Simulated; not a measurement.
Bi₂SO₂: several calculations on one system

Part 1: Relaxation

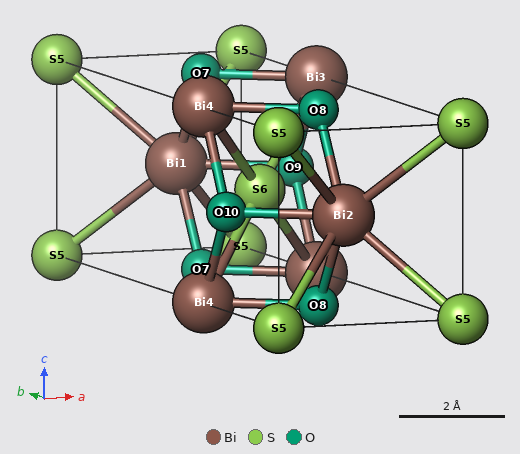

Crystalline Bi₂SO₂ (set up in Pnnm), before the relaxation. Style: ball-and-stick. Shown: the cell of the calculation, slightly off an axis.

Case: volume × 0.97, shape and atoms relaxed.

All numbers below come from DFT PBEsol, scalar-relativistic, plane waves, PAW.

Input
```yaml
crystal:
  lattice:
    - [3.7831769467, 0.0, 0.0]
    - [0.0, 11.787610564, 0.0]
    - [0.0, 0.0, 3.7801548517]
  atoms:
    - { symbol: Bi, position: [0.477238725, 0.8577041349, 0.5] }
    - { symbol: Bi, position: [0.522761275, 0.1422958651, 0.5] }
    - { symbol: Bi, position: [0.977238725, 0.6422958651, 0.0] }
    - { symbol: Bi, position: [0.022761275, 0.3577041349, 0.0] }
    - { symbol: S, position: [0.0, 0.0, 0.0] }
    - { symbol: S, position: [0.5, 0.5, 0.5] }
    - { symbol: O, position: [0.4833620379, 0.7499191973, 0.0] }
    - { symbol: O, position: [0.5166379621, 0.2500808027, 0.0] }
    - { symbol: O, position: [0.9833620379, 0.7500808027, 0.5] }
    - { symbol: O, position: [0.0166379621, 0.2499191973, 0.5] }
basis:
  ecutwfc: 420
kpoints:
  mp_grid: { grid: [8, 4, 8] }
hamiltonian:
  xc: pbesol
scf:
  occupations: { method: gaussian, width: 0.02 }
output:
  forces: true
  stress: true
  eigenvalues: true
relax:
  adjacent_minimum: "off"
  f_tol: 0.01
  max_steps: 30
  cell: { stress_tol: 0.1, fix: [volume] }
```

Run as
```bash
dft run input.yaml --threads 2 --pin off --max-ram 5120MiB --backend cpu --events-out ev --progress --plain --runs-dir out
```

**What does the optimiser find from here?**

The energy falls by 1.7 meV per atom in 4 accepted moves (7 points after the start). Largest force component: 0.4 eV/Å at the start, 0.0018 eV/Å at the end. Pressure: 3.90 GPa at the start and 2.97 GPa at the end. The line search rejected the trial steps at points 1, 3 of the run, counted from 0. At 1 point the geometry stayed and the basis and grid were re-selected for the new cell (energy shift of less than 0.05 meV per atom at most each time). The largest moves relative to the cell, 0.084 Å, are those of Bi1, Bi2, Bi3 and Bi4. Bi3 goes roughly along +a. By element the largest moves are Bi 0.084 Å, O 0.060 Å. S stays in place. The drawn cell changes at constant volume: a 3.783 → 3.786 Å (+0.1 %), b 11.788 → 11.761 Å (−0.2 %), c 3.780 → 3.786 Å (+0.2 %). Among the contacts that change: Bi1–S5 3.209 → 3.151 Å, Bi1–S5 (another image) 3.106 → 3.147 Å, Bi1–O9 2.258 → 2.286 Å, Bi1–O9 (another image) 2.297 → 2.287 Å. The space group (tolerance 0.01 Å) goes from Pnnm (No. 58) to I4/mmm (No. 139).

After the run, drawn alike:

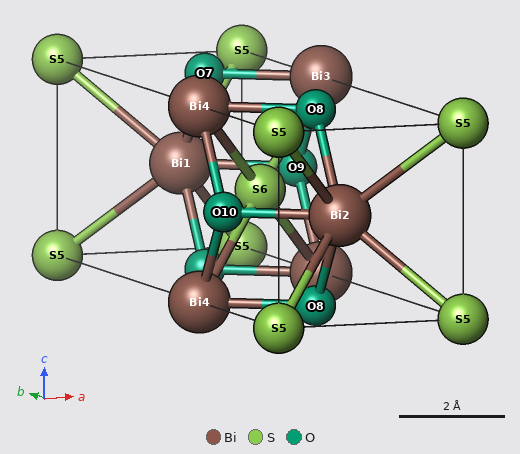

Part 2: Relaxation

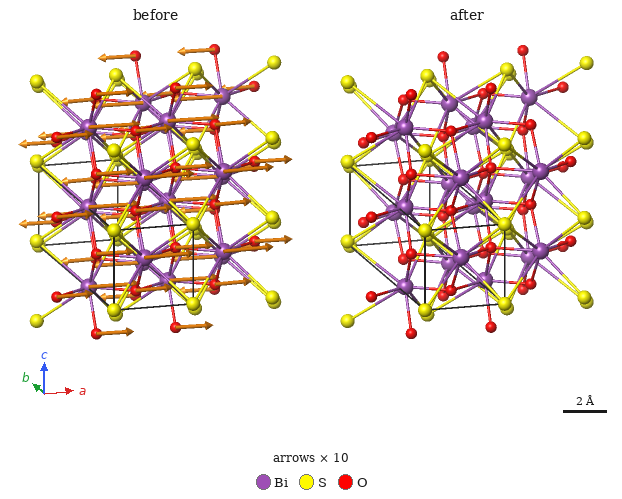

The structure of solid Bi₂SO₂ (set up in Pnnm) before (left) and after (right) a relaxation, at one scale. The orange arrows give the displacements (the part carried along by the change of the cell is left out), 10 times their true length.

The picture is a ball-and-stick view of the cell of the calculation, repeated 2 × 1 × 2 with one cell outlined, seen slightly off an axis.

Case: volume × 1.03, shape and atoms relaxed.

All numbers below come from DFT PBEsol, scalar-relativistic, plane waves, PAW. Set-up: plane-wave cutoff 420 eV; k-point mesh 8 × 4 × 8; occupations gaussian; smearing width 0.02 eV; no spin polarisation; cell relaxed at fixed volume; force threshold 0.01 eV/Å; at most 30 steps.

Describe what moved and what it gained.

Answer. The largest moves relative to the cell, 0.25 Å, are those of Bi atoms. By element the largest moves are Bi 0.25 Å, O 0.18 Å. S stays in place. The drawn cell changes at constant volume: a 3.860 → 3.885 Å (+0.7 %), b 12.026 → 11.978 Å (−0.4 %), c 3.857 → 3.847 Å (−0.3 %). Near-neighbour distances that change, for instance: Bi–S 3.274 → 3.442 Å, Bi–S 3.168 → 3.038 Å, Bi–O 2.304 → 2.243 Å, Bi–O 2.343 → 2.394 Å. Among the angles between lasting bonds that change: Bi–O–Bi 107.4° → 105.1°. The space group stays Pnnm (No. 58). The energy falls by 27.3 meV per cell of the calculation in 7 accepted moves (10 points after the start). Largest force component: 0.35 eV/Å at the start, 0.0054 eV/Å at the end. The pressure goes from −3.30 to −1.65 GPa. The line search rejected the trial steps at points 1, 8 of the run, counted from 0. At 1 point the geometry stayed and the basis and grid were re-selected for the new cell (energy shift of less than 0.05 meV per cell of the calculation at most each time).

Part 3: A change

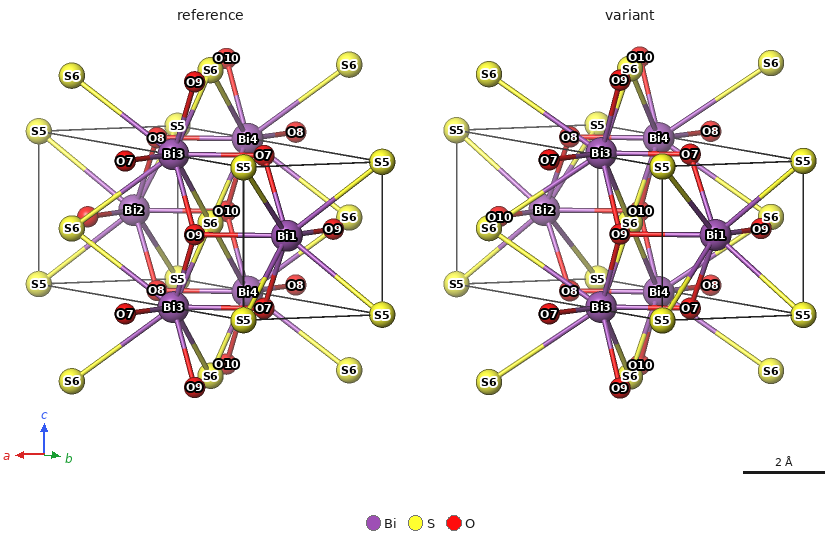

Left: solid Bi$_{2}$SO$_{2}$ (set up in Pnnm). Right: the same structure after one change, at the same scale. A ball-and-stick model of the cell of the calculation, seen from a free direction.

These are results of DFT PBEsol, scalar-relativistic, plane waves, PAW, not measurements. (plane-wave cutoff 420 eV; k-point mesh 8 × 4 × 8; occupations gaussian; smearing width 0.02 eV; no spin polarisation)

What distinguishes the right structure from the left one?

Answer. The volume is changed by +3.0 %. The cell's shape and the atoms are relaxed at that volume.

How do the computed properties respond?

Answer. The drawn cell changes as follows: a 3.822 → 3.885 Å (+1.7 %), b 11.908 → 11.978 Å (+0.6 %), c 3.819 → 3.847 Å (+0.7 %); the volume changes by +3.0 %. The largest moves relative to the cell, 0.25 Å, are those of Bi1, Bi2, Bi3 and Bi4. Bi1 goes along −a. Largest moves by element: Bi 0.25 Å, O 0.18 Å. S stays in place. Near-neighbour distances before and after: Bi–S 3.242 → 3.442 Å, Bi–S 3.137 → 3.038 Å, Bi–O 2.320 → 2.394 Å, Bi–O 2.281 → 2.243 Å. The space group stays Pnnm (No. 58). Energy change: +2.8 meV per atom. The pressure goes from 0.0 to −1.6 GPa.

Wall times with 10 atoms in the input: PBEsol single point, 69 s; PBEsol fixed-volume relaxation (2 runs), 71 to 92 s each. They ran on 2 threads of AMD EPYC 9R45 (Zen 5). The times give a sense of scale, and aren't a controlled comparison. The hosts were shared, so the times are rough. The program was a development build.
